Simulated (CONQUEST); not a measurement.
**In: 7 runs along one coordinate**

System: In (P6₃/mmc, 4 atoms in the cell).
Method: Kohn-Sham DFT of a periodic cell, PBEsol, PseudoDojo NC PBEsol, no spin polarisation (CONQUEST 1.3).

The 7 runs differ only in the geometry, by an even scaling of the cell at fixed fractional positions. The structure derives from a Materials Project entry.

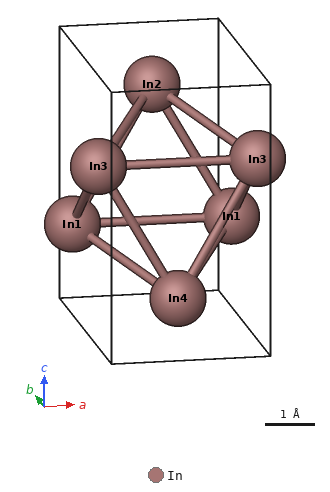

Figure 1. The structure of run 4 (ball-and-stick view of the cell of the calculation, seen slightly off an axis; atoms are numbered from 1 in the order of the input).

### Input of run 4
```
IO.Title In
IO.Coordinates coords.dat
IO.FractionalAtomicCoords T
IO.Iprint 2
IO.Iprint_init 1
General.NumberOfSpecies 1
General.PseudopotentialType hamann
AtomMove.TypeOfRun static
AtomMove.FullStress T
Grid.PointsAlongX 32
Grid.PointsAlongY 60
Grid.PointsAlongZ 60
DM.SolutionMethod diagon
Diag.MPMesh T
Diag.GammaCentred T
Diag.MPMeshX 8
Diag.MPMeshY 5
Diag.MPMeshZ 5
Diag.kT 0.00183747
minE.SCTolerance 1e-6
SC.MaxIters 100
IO.AtomChargeOutput T
%block ChemicalSpeciesLabel
1 114.820 In
%endblock
```

Command:
```bash
OMP_NUM_THREADS=1 Conquest
```

Lattice vectors (Å) and fractional positions of run 4:
```
   3.335485    0.000000    0.000000
   0.000000    5.509143    0.000000
   0.000000    0.000000    5.777229
In  0.000000  0.750000  0.333333
In  0.500000  0.750000  0.833333
In  0.000000  0.250000  0.666667
In  0.500000  0.250000  0.166667
```

Run 6 has the same physical settings and fractional positions; its lattice vectors (Å) are:
```
   3.379378    0.000000    0.000000
   0.000000    5.581640    0.000000
   0.000000    0.000000    5.853254
```

### Results, with one run withheld

| run | volume per atom (Å³) | free energy per atom, from the lowest run given (meV) | pressure (GPa) |
| --- | --- | --- | --- |
| 1 | 24.948 | 7.48 | 2.08 |
| 2 | 25.478 | 2.14 | 1.14 |
| 3 | 26.009 | 0.00 | 0.22 |
| 4 | 26.540 | 0.71 | −0.59 |
| 5 | 27.071 | 3.84 | −1.32 |
| 6 | 27.602 | ? | ? |
| 7 | 28.133 | 16.54 | −2.49 |

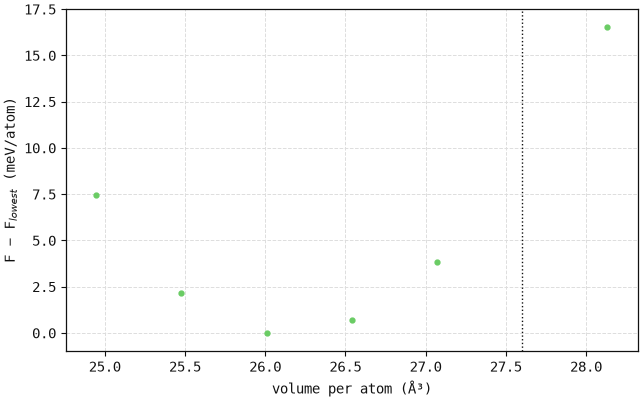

Figure 2. Free energy per atom of the runs given; the dotted line marks run 6.

Fit the runs given and predict run 6.

A cubic polynomial in V^(−2/3) (the Birch–Murnaghan form), fitted to the 6 runs given, misses them by at most 0.02 meV per atom. With x = V^(−2/3) − 0.11299 Å⁻², it reads F = 0.099847 − 635.8 x + 5.7357e+05 x² + 2.9171e+06 x³ (meV per atom). At run 6 it gives 9.23 meV per atom, and the run itself gives 9.24. The slope of the fit gives a pressure −dF/dV of −1.93 GPa there, and the run prints −1.90 GPa. The fit has its minimum at 26.138 Å³ per atom, where V d²F/dV² gives 40.6 GPa. Cell shape and fractional positions are held, so this is the stiffness under even scaling; the relaxed bulk modulus wasn't computed.

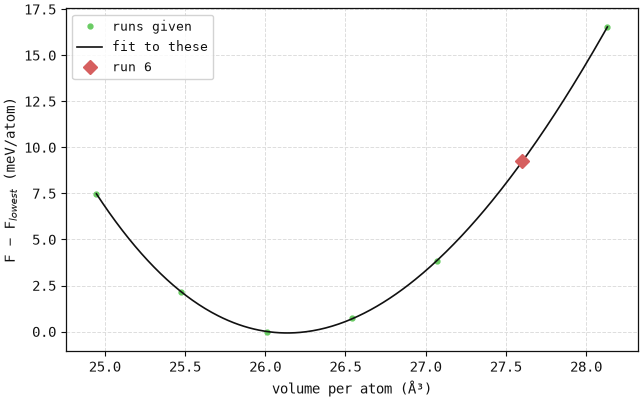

Figure 3. The fit and the withheld run.

### Some lines of the output (run 6)
```
[...]
          DFT Total Energy                 :      -265.132364924624596 Ha
          Free Energy (E-TS)               :      -265.143159380995542 Ha
          DFT Total Energy                 :      -265.141801768905225 Ha
          Free Energy (E-TS)               :      -265.142698599808625 Ha
          DFT Total Energy                 :      -265.142071544900318 Ha
          Free Energy (E-TS)               :      -265.142690415509037 Ha
          DFT Total Energy                 :      -265.142071539650146 Ha
          Free Energy (E-TS)               :      -265.142690666221313 Ha
          DFT Total Energy                 :      -265.142072028579150 Ha
          Free Energy (E-TS)               :      -265.142690313320713 Ha
          DFT Total Energy                 :      -265.142071673210239 Ha
      | Free Energy as E-TS      =      -265.142690313320713 Ha
      |* DFT total energy        =      -265.142071673210239 Ha
    force: Average pressure:     -1.89620899 GPa
```

Notes: With a small basis of atomic orbitals these values can differ much from converged plane-wave results.

Run times: 7 timed runs behind this (PBEsol equation of state) needed 67 to 85 s of wall time each (median 76 s), on one thread of Intel Xeon Platinum 8488C (Sapphire Rapids). The hosts were shared, so the times are rough.
